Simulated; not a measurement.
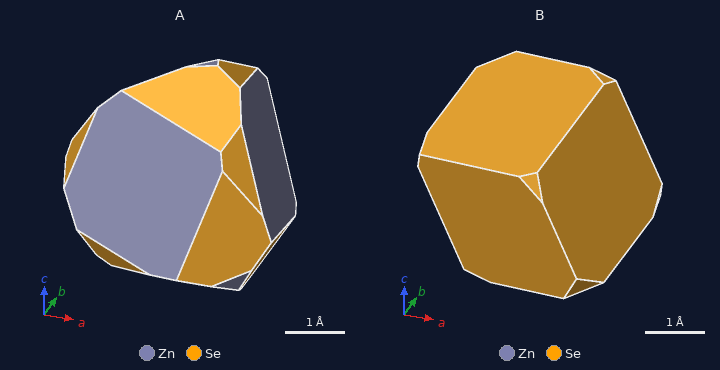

Computed Voronoi cells of the 2 sites of this structure, drawn to one scale and in one orientation; each face has the colour of the neighbour behind it.

ZnSe2, space group Pa-3 (No. 205), a = 6.364 Å, b = 6.364 Å, c = 6.364 Å, α = 90.00°, β = 90.00°, γ = 90.00°

```tsv
site	Wyckoff	x	y	z
Zn	4a	0.5000	0.5000	0.0000
Se	8c	0.1086	0.8914	0.3914
```

Source: coordinates from a relaxation with the program, DFT PBE, scalar-relativistic, plane waves, PAW.

Q: Which cell belongs to which site?

A: A is Se (16 faces above 1 % of the solid angle, 22.6 Å³, facing Zn 50 %, Se 50 %); B is Zn (6 faces above 1 % of the solid angle, 19.2 Å³, facing only Se).

Timing: the PBE cell relaxation behind this (12 atoms in its input) needed 75 s of wall time on one thread of Arm Neoverse V2, with a peak memory of 0.62 GiB. The host was shared with other jobs. The program was a development build.
